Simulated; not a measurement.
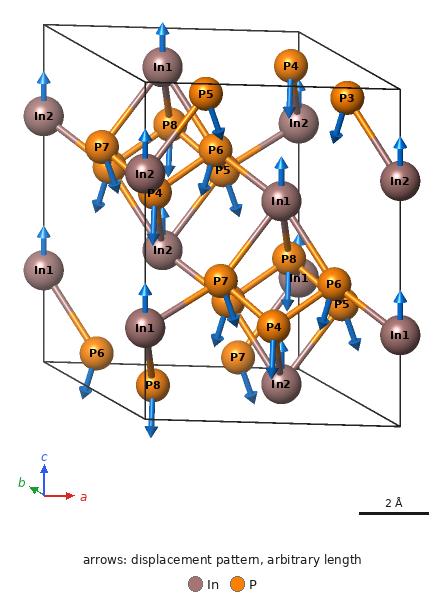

Phonons of a crystal of InP$_{3}$, at the zone centre. The optical levels lie at 71 (×2), 74, 114, 126, 127 (×2), 140 (×2), 257 (×2), 273 (×2), 300, 325, 388, 405 (×2), 408 (×3) cm⁻¹. One mode is drawn. The blue arrows give the relative displacements of the atoms. The picture is a ball-and-stick view of the conventional cell (3 times the calculation's cell), seen slightly off an axis. Lengths and directions refer to the drawn axes.

Method: DFT PBE, scalar-relativistic, plane waves, PAW. Settings: plane-wave cutoff 420 eV; k-point mesh 6 × 6 × 6; occupations fermi dirac; smearing width 0.15 eV; no spin polarisation.

The frequencies depend somewhat on the k-mesh and the smearing.

To which level does it belong?

Answer. The level at 114 cm⁻¹. This is the A₂u mode, optical level 3 of 13, counted from below, infrared-active by symmetry. The kinetic energy is shared as P 58 %, In 42 %. In this calculation the crystal has no gap, so free carriers would screen its infrared response.

Cost: the PBE phonon run behind this needed 8.1 min of wall time on one thread of Intel Xeon Platinum 8488C (Sapphire Rapids), with a peak memory of 2.1 GiB. The host was shared with other jobs. The program was a development build.
